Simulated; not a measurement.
# Geometry relaxation, with input and output: SnS$_{2}$ (part 3 of 3)

Continued. System: SnS$_{2}$ (slab, 18 atoms in the cell). Method: DFT PBE+D3(BJ), scalar-relativistic, plane waves, PAW, no spin polarisation; cutoff 420 eV, 4×4×1 k-mesh, Gaussian smearing of 0.05 eV. The structure derives from an entry of the Crystallography Open Database. The input holds or restrains some coordinates. It belongs to a series of runs on one base structure; here: clean slab, lower half held.

Geometry of the input (Å; fractional positions):
```
7.3395  0.0000  0.0000
-1.8349  6.6136  0.0000
0.0000  0.0000  23.0116
S  0.4895  0.9579  0.3694
S  0.9895  0.9579  0.3694
Sn 0.3077  0.2309  0.3789
Sn 0.8077  0.2309  0.3789
S  0.6260  0.5039  0.3884
S  0.1260  0.5039  0.3884
S  0.7972  0.1889  0.4905
S  0.2972  0.1889  0.4905
Sn 0.6155  0.4618  0.5000
Sn 0.1155  0.4618  0.5000
S  0.9337  0.7348  0.5095
S  0.4337  0.7348  0.5095
S  0.1049  0.4198  0.6116
S  0.6049  0.4198  0.6116
Sn 0.9232  0.6928  0.6211
Sn 0.4232  0.6928  0.6211
S  0.2414  0.9657  0.6306
S  0.7414  0.9657  0.6306
```

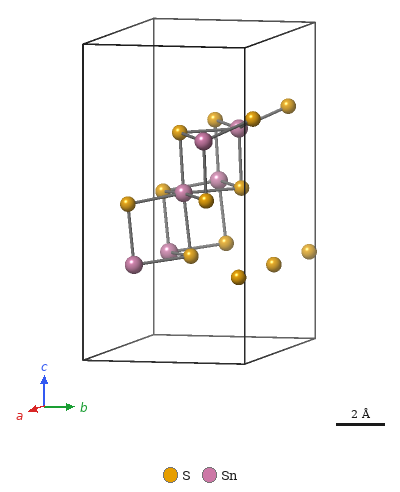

The geometry at step 4 of the log (ball-and-stick view of the cell of the calculation, with the vacuum cut short, seen slightly off an axis).

Output, continued:
```
  k-point 9: bands = ["-22.6276", "-22.6276", "-22.6235", "-22.6235", "-22.5568", "-22.5568", "-22.5550", "-22.5550", "-22.5412", "-22.5412", "-22.5296", "-22.5296", "-22.4734", "-22.4734", "-22.4446", "-22.4446", "-22.4431", "-22.4431", "-22.4238", "-22.4238", "-22.4024", "-22.4024", "-22.3952", "-22.3952", "-22.3788", "-22.3788", "-22.3565", "-22.3565", "-22.3177", "-22.3177", "-14.4472", "-14.4472", "-13.7992", "-13.7992", "-13.1351", "-13.1351", "-12.9541", "-12.9541", "-12.5834", "-12.5834", "-12.3731", "-12.3731", "-8.1937", "-8.1937", "-7.4024", "-7.4024", "-6.9745", "-6.9745", "-5.1152", "-5.1152", "-4.9993", "-4.9993", "-4.7599", "-4.7599", "-4.2094", "-4.2094", "-3.9098", "-3.9098", "-3.8421", "-3.8421", "-3.5428", "-3.5428", "-3.3293", "-3.3293", "-3.0327", "-3.0327", "-2.6994", "-2.6994", "-2.4813", "-2.4813", "-2.3004", "-2.3004", "-2.2375", "-2.2375", "-1.7965", "-1.7965", "-1.4715", "-1.4715", "0.1662", "0.1662", "0.5367", "0.5367", "0.9158", "0.9158", "2.3718", "2.3718", "3.0497", "3.0497", "4.0666", "4.0666", "4.3511", "4.3511", "4.5088", "4.5088", "4.7394", "4.7394"]
--- Relaxed structure (6 steps of the walk, 6 accepted, 0 SCFs on fresh bases) ---
  F+E_penalty+E_count = -46978.54704935 eV   max|allowed force component| = 1.654e-2 eV/Å
  atoms:
    - { symbol: S, position: [0.489485332, 0.9579413282, 0.36937824110000006] }
    - { symbol: S, position: [0.9894853320000001, 0.9579413282, 0.36937824110000006] }
    - { symbol: Sn, position: [0.30772979720000004, 0.2309191886, 0.3788831762] }
    - { symbol: Sn, position: [0.8077297972000003, 0.2309191886, 0.3788831762] }
    - { symbol: S, position: [0.6259742623, 0.5038970491, 0.38838811120000005] }
    - { symbol: S, position: [0.1259742623, 0.5038970491, 0.38838811120000005] }
    - { symbol: S, position: [0.7972151292000001, 0.1888605168, 0.49049506490000006] }
    - { symbol: S, position: [0.2972151292, 0.1888605168, 0.49049506490000006] }
    - { symbol: Sn, position: [0.6134964087073104, 0.4539804767497883, 0.5035397588792632] }
    - { symbol: Sn, position: [0.11349640870731041, 0.4539804767497883, 0.5035397588792632] }
    - { symbol: S, position: [0.9334924744591346, 0.7339566509376464, 0.5060392932806803] }
    - { symbol: S, position: [0.4334924744591345, 0.7339566509376464, 0.5060392932806803] }
    - { symbol: S, position: [0.10795342908407202, 0.4318060813326338, 0.6146962865686717] }
    - { symbol: S, position: [0.607953429084072, 0.4318060813326338, 0.6146962865686717] }
    - { symbol: Sn, position: [0.9301044365305573, 0.7203963524439295, 0.6153797807289085] }
    - { symbol: Sn, position: [0.4301044365305573, 0.7203963524439295, 0.6153797807289085] }
    - { symbol: S, position: [0.2358842298221289, 0.9435103949955239, 0.6480352289547244] }
    - { symbol: S, position: [0.7358842298221291, 0.9435103949955239, 0.6480352289547244] }
```

Trajectory as extended XYZ (Å, eV, eV/Å), 6 frames, from step=1 to step=6:
```
18
Lattice="7.3395 0.0000 0.0000 -1.8349 6.6136 0.0000 0.0000 0.0000 23.0116" Properties=species:S:1:pos:R:3:forces:R:3 step=1 energy=-46977.75007
S     1.8349    6.3354    8.5000    0.0001   1.3596  -0.5045
S     5.5046    6.3354    8.5000    0.0001   1.3596  -0.5045
Sn    1.8349    1.5272    8.7187    0.0000  -1.6448   0.9220
Sn    5.5046    1.5272    8.7187    0.0000  -1.6448   0.9220
S     3.6697    3.3326    8.9374   -0.0002   0.2472  -0.7397
S     0.0000    3.3326    8.9374   -0.0002   0.2472  -0.7397
S     5.5046    1.2490   11.2871   -0.0002   0.2754  -0.0255
S     1.8349    1.2490   11.2871   -0.0002   0.2754  -0.0255
Sn    3.6697    3.0544   11.5058    0.0000   0.0000  -0.0005
Sn    0.0000    3.0544   11.5058    0.0000   0.0000  -0.0005
S     5.5046    4.8598   11.7245    0.0002  -0.2754   0.0261
S     1.8349    4.8598   11.7245    0.0002  -0.2754   0.0261
S     0.0000    2.7762   14.0742    0.0002  -0.2472   0.7401
S     3.6697    2.7762   14.0742    0.0002  -0.2472   0.7401
Sn    5.5046    4.5816   14.2929    0.0000   1.6447  -0.9225
Sn    1.8349    4.5816   14.2929    0.0000   1.6447  -0.9225
S     0.0000    6.3870   14.5116   -0.0001  -1.3596   0.5047
S     3.6697    6.3870   14.5116   -0.0001  -1.3596   0.5047
18
Lattice="7.3395 0.0000 0.0000 -1.8349 6.6136 0.0000 0.0000 0.0000 23.0116" Properties=species:S:1:pos:R:3:forces:R:3 step=2 energy=-46978.39792
S     1.8349    6.3354    8.5000    0.0001   1.3650  -0.5224
S     5.5046    6.3354    8.5000    0.0001   1.3650  -0.5224
Sn    1.8349    1.5272    8.7187    0.0000  -1.6177   0.9242
Sn    5.5046    1.5272    8.7187    0.0000  -1.6177   0.9242
S     3.6697    3.3326    8.9374   -0.0002   0.1903  -0.6218
S     0.0000    3.3326    8.9374   -0.0002   0.1903  -0.6218
S     5.5046    1.2490   11.2871    0.0000   0.1991  -0.0203
S     1.8349    1.2490   11.2871    0.0000   0.1991  -0.0203
Sn    3.6698    3.0388   11.5328    0.0000  -0.4797   0.3962
Sn    0.0000    3.0388   11.5328    0.0000  -0.4797   0.3962
S     5.5046    4.8292   11.6600    0.0000   0.1664  -0.1843
S     1.8349    4.8292   11.6600    0.0000   0.1664  -0.1843
S     0.0000    2.7955   14.1778    0.0000   0.1471  -0.2472
S     3.6698    2.7955   14.1778    0.0000   0.1471  -0.2472
Sn    5.5046    4.6912   14.1668   -0.0001  -0.2065  -0.0873
Sn    1.8349    4.6912   14.1668   -0.0001  -0.2065  -0.0873
S     0.0000    6.2474   14.6475    0.0001   0.2363   0.3627
S     3.6697    6.2474   14.6475    0.0001   0.2363   0.3627
18
Lattice="7.3395 0.0000 0.0000 -1.8349 6.6136 0.0000 0.0000 0.0000 23.0116" Properties=species:S:1:pos:R:3:forces:R:3 step=3 energy=-46978.50172
S     1.8349    6.3354    8.5000    0.0001   1.3663  -0.4990
S     5.5046    6.3354    8.5000    0.0001   1.3663  -0.4990
Sn    1.8349    1.5272    8.7187    0.0000  -1.5617   0.8516
Sn    5.5046    1.5272    8.7187    0.0000  -1.5617   0.8516
S     3.6697    3.3326    8.9374   -0.0001   0.1453  -0.4754
S     0.0000    3.3326    8.9374   -0.0001   0.1453  -0.4754
S     5.5046    1.2490   11.2871    0.0000   0.0821   0.0871
S     1.8349    1.2490   11.2871    0.0000   0.0821   0.0871
Sn    3.6698    3.0154   11.5650    0.0000  -0.0513   0.3531
Sn    0.0000    3.0154   11.5650    0.0000  -0.0513   0.3531
S     5.5046    4.8357   11.6823    0.0000   0.1517  -0.1395
S     1.8349    4.8357   11.6823    0.0000   0.1517  -0.1395
S     0.0000    2.9063   14.1834   -0.0001  -0.0462  -0.0674
S     3.6698    2.9063   14.1834   -0.0001  -0.0462  -0.0674
Sn    5.5046    4.7988   14.2099   -0.0001  -0.1310  -0.2431
Sn    1.8349    4.7988   14.2099   -0.0001  -0.1310  -0.2431
S     0.0000    6.3268   14.8301    0.0001   0.0443   0.1320
S     3.6697    6.3268   14.8301    0.0001   0.0443   0.1320
18
Lattice="7.3395 0.0000 0.0000 -1.8349 6.6136 0.0000 0.0000 0.0000 23.0116" Properties=species:S:1:pos:R:3:forces:R:3 step=4 energy=-46978.54317
S     1.8349    6.3354    8.5000    0.0001   1.3453  -0.4848
S     5.5046    6.3354    8.5000    0.0001   1.3453  -0.4848
Sn    1.8349    1.5272    8.7187    0.0000  -1.4791   0.8164
Sn    5.5046    1.5272    8.7187    0.0000  -1.4791   0.8164
S     3.6697    3.3326    8.9374   -0.0001   0.0778  -0.3833
S     0.0000    3.3326    8.9374   -0.0001   0.0778  -0.3833
S     5.5046    1.2490   11.2871    0.0000   0.0027   0.1052
S     1.8349    1.2490   11.2871    0.0000   0.0027   0.1052
Sn    3.6697    2.9958   11.5999    0.0000   0.0090  -0.0434
Sn    0.0000    2.9958   11.5999    0.0000   0.0090  -0.0434
S     5.5046    4.8457   11.6622    0.0000   0.0033   0.0893
S     1.8349    4.8457   11.6622    0.0000   0.0033   0.0893
S     0.0000    2.8236   14.1622    0.0000  -0.0208  -0.0707
S     3.6698    2.8236   14.1622    0.0000  -0.0208  -0.0707
Sn    5.5046    4.7280   14.1866   -0.0001  -0.0153  -0.0377
Sn    1.8349    4.7280   14.1866   -0.0001  -0.0153  -0.0377
S     0.0000    6.1851   14.9599    0.0001   0.0778   0.0088
S     3.6698    6.1851   14.9599    0.0001   0.0778   0.0088
18
Lattice="7.3395 0.0000 0.0000 -1.8349 6.6136 0.0000 0.0000 0.0000 23.0116" Properties=species:S:1:pos:R:3:forces:R:3 step=5 energy=-46978.54654
S     1.8349    6.3354    8.5000    0.0001   1.3522  -0.4980
S     5.5046    6.3354    8.5000    0.0001   1.3522  -0.4980
Sn    1.8349    1.5272    8.7187    0.0000  -1.5214   0.8367
Sn    5.5046    1.5272    8.7187    0.0000  -1.5214   0.8367
S     3.6697    3.3326    8.9374   -0.0001   0.1073  -0.4258
S     0.0000    3.3326    8.9374   -0.0001   0.1073  -0.4258
S     5.5046    1.2490   11.2871    0.0000   0.0513   0.0700
S     1.8349    1.2490   11.2871    0.0000   0.0513   0.0700
Sn    3.6697    3.0029   11.5841    0.0000   0.0114   0.0323
Sn    0.0000    3.0029   11.5841    0.0000   0.0114   0.0323
S     5.5046    4.8548   11.6625    0.0000  -0.0024  -0.0036
S     1.8349    4.8548   11.6625    0.0000  -0.0024  -0.0036
S     0.0000    2.8327   14.1417    0.0000   0.0218   0.0092
S     3.6698    2.8327   14.1417    0.0000   0.0218   0.0092
Sn    5.5046    4.7424   14.1797    0.0000  -0.0309  -0.0224
Sn    1.8349    4.7424   14.1797    0.0000  -0.0309  -0.0224
S     0.0000    6.2095   14.9432    0.0000   0.0106   0.0016
S     3.6698    6.2095   14.9432    0.0000   0.0106   0.0016
18
Lattice="7.3395 0.0000 0.0000 -1.8349 6.6136 0.0000 0.0000 0.0000 23.0116" Properties=species:S:1:pos:R:3:forces:R:3 step=6 energy=-46978.54705
S     1.8349    6.3354    8.5000    0.0001   1.3540  -0.4983
S     5.5046    6.3354    8.5000    0.0001   1.3540  -0.4983
Sn    1.8349    1.5272    8.7187    0.0000  -1.5072   0.8251
Sn    5.5046    1.5272    8.7187    0.0000  -1.5072   0.8251
S     3.6697    3.3326    8.9374   -0.0001   0.0930  -0.4229
S     0.0000    3.3326    8.9374   -0.0001   0.0930  -0.4229
S     5.5046    1.2490   11.2871    0.0000   0.0476   0.0892
S     1.8349    1.2490   11.2871    0.0000   0.0476   0.0892
Sn    3.6698    3.0024   11.5873    0.0000   0.0028  -0.0105
Sn    0.0000    3.0024   11.5873    0.0000   0.0028  -0.0105
S     5.5046    4.8541   11.6448    0.0000   0.0038   0.0165
S     1.8349    4.8541   11.6448    0.0000   0.0038   0.0165
S     0.0000    2.8558   14.1452    0.0000   0.0051   0.0016
S     3.6698    2.8558   14.1452    0.0000   0.0051   0.0016
Sn    5.5047    4.7644   14.1609    0.0000   0.0067   0.0008
Sn    1.8349    4.7644   14.1609    0.0000   0.0067   0.0008
S     0.0000    6.2400   14.9124    0.0000  -0.0059  -0.0014
S     3.6698    6.2400   14.9124    0.0000  -0.0059  -0.0014
```

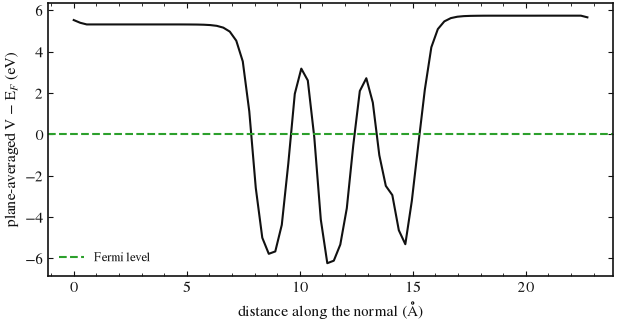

Plane average of the electrostatic potential energy of an electron across the cell, from the Fermi level. The vacuum level lies 5.73 eV above the Fermi level on the upper side and 5.31 eV on the lower.

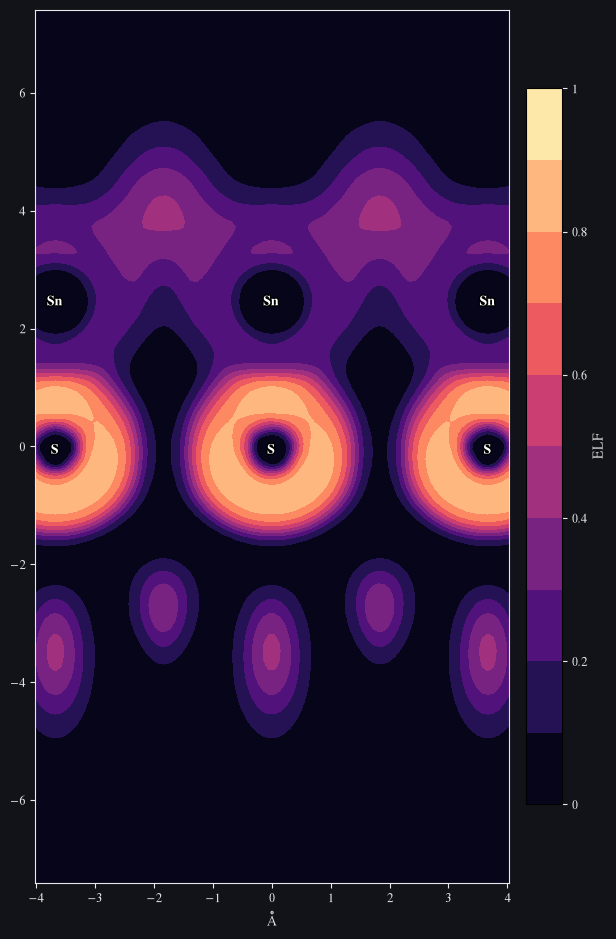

ELF on the (010) plane of the calculation cell, a cut from vacuum to vacuum. Atoms in the plane: S and Sn. Sn–S (2.52 Å): the ELF is about 0.55 at the midpoint. The plotted fields are those of the smooth pseudo-waves, so they aren't physical inside the PAW spheres.

Key numbers:

```tsv
quantity	value
outcome	converged under the restraints of the input
electrons treated	156
free energy	−46978.5470 eV
vacuum level above the Fermi level, top face	5.73 eV
vacuum level above the Fermi level, bottom face	5.31 eV
Fermi energy	−0.901 eV
gap on the k-point mesh	0.99 eV
final volume	1116.99 Å³
vacuum level above the Fermi level (upper face)	5.73 eV
largest force (length of the vector) at the end, held atoms and coordinates included	1.718 eV/Å
hardware	4 threads of AMD EPYC (Zen 5), 32 GiB of memory available, shared host
wall time	61 s (CPU time 4 min)
peak memory	2.6 GiB
```
